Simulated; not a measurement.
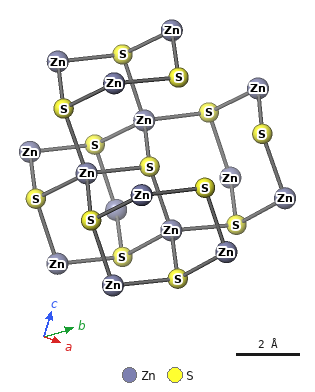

A defect cell of composition Zn$_{26}$S$_{27}$ (cell charge −1), before the relaxation. A ball-and-stick model of the atoms within 5.0 Å of the atom that moves most (axes of the cell of the calculation), seen slightly off an axis.

Case: Zn vacancy (site a), charge -1, atoms relaxed at the host's cell.

These are results of DFT PBE, scalar-relativistic, plane waves, PAW, not measurements.

(plane-wave cutoff 420 eV; k-point mesh 2 × 2 × 2; occupations gaussian; smearing width 0.01 eV; collinear spin; atoms relaxed in a fixed cell; force threshold 0.025 eV/Å; at most 45 steps)

```
CELL_PARAMETERS angstrom
8.16346 0.00000 8.16346
8.16346 8.16346 0.00000
0.00000 8.16346 8.16346
ATOMIC_POSITIONS crystal
Zn 0.33163 0.66404 0.99857
Zn 0.33176 0.00515 0.99863
Zn 0.66396 0.33171 0.99859
Zn 0.66655 0.66653 0.99990
Zn 0.66412 0.00514 0.99860
Zn 0.00514 0.33175 0.99865
Zn 0.00533 0.66403 0.99855
Zn 0.00001 0.00003 0.99951
Zn 0.33165 0.33168 0.33090
Zn 0.33299 0.66655 0.33344
Zn 0.33168 0.00526 0.33097
Zn 0.66653 0.33300 0.33343
Zn 0.66656 0.66655 0.33343
Zn 0.66587 0.00045 0.33278
Zn 0.00526 0.33170 0.33095
Zn 0.00043 0.66588 0.33279
Zn 0.00047 0.00046 0.33277
Zn 0.33176 0.33176 0.67198
Zn 0.33164 0.66406 0.67219
Zn 0.33261 0.99999 0.66692
Zn 0.66403 0.33171 0.67211
Zn 0.66581 0.66585 0.66737
Zn 0.66587 0.00045 0.66733
Zn 0.99999 0.33262 0.66692
Zn 0.00045 0.66586 0.66733
Zn 0.00002 0.00003 0.66689
S 0.25220 0.25264 0.24524
S 0.25034 0.58288 0.24976
S 0.25037 0.91657 0.24977
S 0.58284 0.25036 0.24976
S 0.58316 0.58316 0.25005
S 0.58288 0.91655 0.24978
S 0.91655 0.25036 0.24978
S 0.91657 0.58287 0.24976
S 0.91653 0.91654 0.24996
S 0.25001 0.25002 0.58319
S 0.25035 0.58290 0.58344
S 0.25001 0.91631 0.58320
S 0.58288 0.25036 0.58343
S 0.58283 0.58286 0.58345
S 0.58304 0.91652 0.58345
S 0.91630 0.25003 0.58321
S 0.91650 0.58306 0.58345
S 0.91653 0.91654 0.58342
S 0.24969 0.24880 0.91691
S 0.24728 0.57849 0.91996
S 0.25001 0.91632 0.91692
S 0.58080 0.24966 0.91875
S 0.58283 0.58287 0.91727
S 0.58290 0.91654 0.91724
S 0.91628 0.25003 0.91692
S 0.91657 0.58288 0.91724
S 0.91634 0.91629 0.91691
```

What does the optimiser find from here?

Over 3 accepted moves (4 points after the start) the energy falls by 45.2 meV per cell of the calculation. The largest force component goes from 0.36 to 0.004 eV/Å. The line search rejected the trial step at point 3 of the run, counted from 0. The atom that moves furthest is S45 (0.061 Å along [1 2 1]). Largest moves by element: S 0.061 Å, Zn 0.028 Å. The cell stays as it was. Near-neighbour distances that change, for instance: Zn19–S46 2.336 → 2.299 Å, Zn11–S27 2.332 → 2.299 Å, Zn21–S48 2.325 → 2.300 Å, Zn7–S46 2.281 → 2.299 Å. Bond angles that change, for instance: S36–Zn18–S45 110.2° → 112.6°. The run took 6.9 min on 8 threads of Intel(R) Xeon(R) Platinum 8488C (Sapphire Rapids) (shared host), peak memory 12 GiB.

Step by step:

```
step  E − E(0), meV/atom  largest force component, eV/Å      note
   0                0.00                         0.3632          
   1               -0.51                         0.1607          
   2               -0.83                         0.0344          
   3               -0.80                         0.0545  rejected
   4               -0.85                         0.0040
```

The end point in the same view:

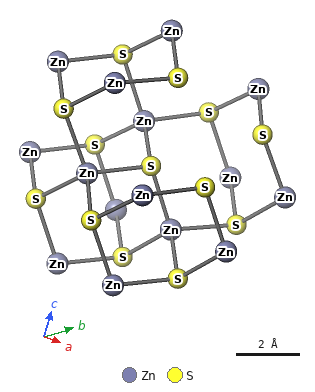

Limits of the set-up: the cell is charged, on a uniform background, and energies carry no finite-size correction.
